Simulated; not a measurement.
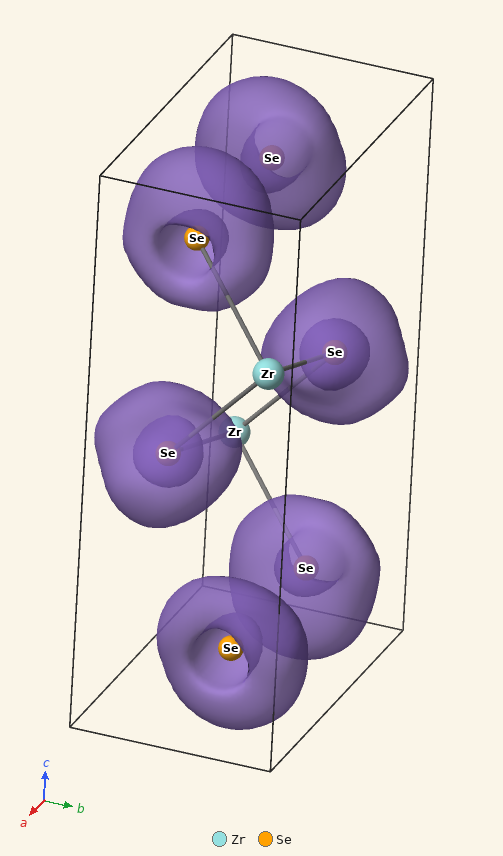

Figure. ZrSe₃. Isosurface of the ELF at 0.7 (purple), seen at an oblique angle. Only the valence region is drawn (cores and ρ < 0.01 e/Å³ removed). Sticks mark near contacts.

Space group P2₁/m; a structure taken from a database or generated by program, which may or may not match a known phase.

Method: DFT PBE, scalar-relativistic, plane waves, PAW.

In a PAW calculation such maps are meaningful between the atoms, not at the nuclei.

Q: What do the ELF domains correspond to?

A: The ELF exceeds this value in six regions wrapped around Se (the valence shell of each), counted in one cell of 8 atoms. Regions shared between cells count once. Along the contacts the grid gives the following. Se–Se (2.37 Å): the ELF peaks at about 0.60 between the atoms. Zr–Se (2.75 Å): the ELF is about 0.50 at the midpoint.

Time and hardware: the PBE single point behind this (8 atoms in its input) took 6.8 min (wall time) on one thread of AMD EPYC 7R43 (Zen 3), with a peak memory of 1.9 GiB. The host was shared with other jobs. The program was a development build.
